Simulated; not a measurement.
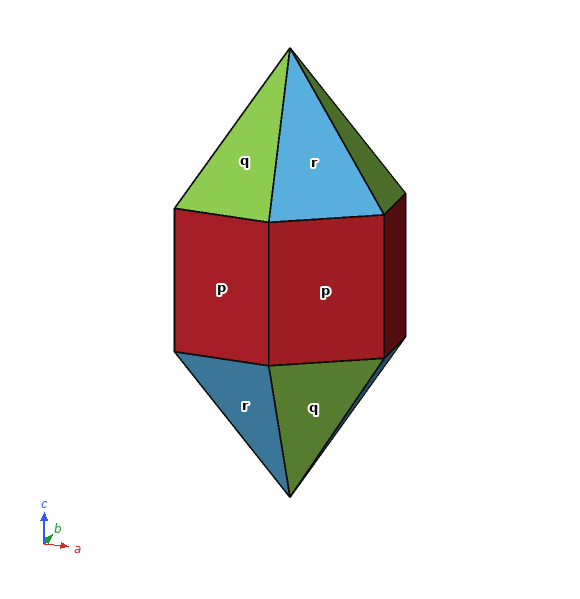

The shape was computed with the Donnay–Harker form of the Bravais–Friedel law: planes with larger spacing d grow more slowly and so show as larger faces; centring, glide planes and screw axes halve or divide d. Faces of one form share a colour. Cell of Se: space group P3_221 (No. 154), a = 4.044 Å, b = 4.044 Å, c = 5.115 Å, α = 90.00°, β = 90.00°, γ = 120.00°. Origin: coordinates from a relaxation with the program, DFT PBEsol, scalar-relativistic, plane waves, PAW. Forms under 0.4 % of the area are left out. Forms are taken in the Laue class: a face and its opposite count as one form.

### Give the Miller indices of each colour.

red (p): {100} (d = 3.50 Å, 44 % of the area); green (q): {101} (d = 2.89 Å, 28 % of the area); blue (r): {011} (d = 2.89 Å, 28 % of the area).

Timing: the PBEsol cell relaxation behind this (3 atoms in its input) took 82 s (wall time) on one thread (processor not recorded). The program was a development build.
